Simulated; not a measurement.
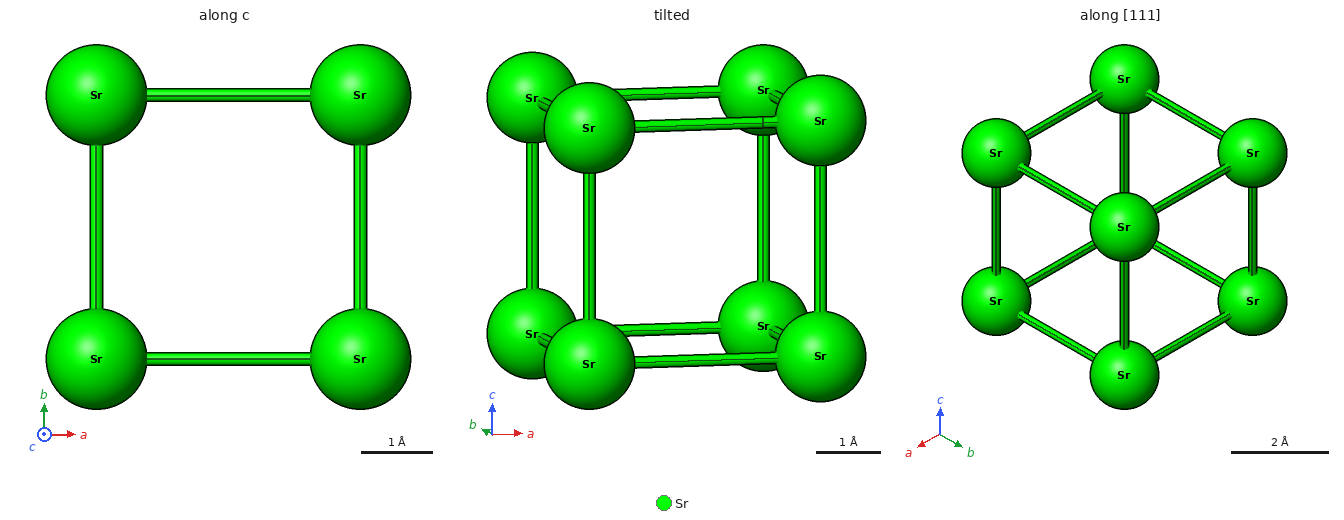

Ball-and-stick representation of a periodic structure, projected along the c axis, slightly off an axis and along [111]. Atoms at the boundary of the conventional unit cell (the box) are drawn once for each face, edge or corner they touch. Cell: a = 3.758 Å, b = 3.758 Å, c = 3.758 Å, α = 90.00°, β = 90.00°, γ = 90.00°.

What structure is drawn here?

- The element is strontium.
- The atoms follow space group Pm-3m (No. 221); the Bravais lattice is primitive cubic.
- Type of structure: simple cubic (α-Po type).
- The cell holds one atom.
- Each Sr atom is coordinated by six Sr in an octahedral arrangement at about 3.8 Å.
- The bonds build a three-dimensional framework.

The starting point was a structure listed in the Materials Project, with elements exchanged, so it need not be a known form of the compound. The cell was then strained or its atoms displaced on purpose. It was run through an electronic-structure code as a DFT input.

Timing: the PBEsol single point behind this took 5.2 s of wall time on one thread (processor not recorded). The command was `dft run input.yaml --threads 1 --pin off --max-ram 1331MiB --backend cpu --events-out ev --progress --plain --runs-dir out`. The program was a development build.
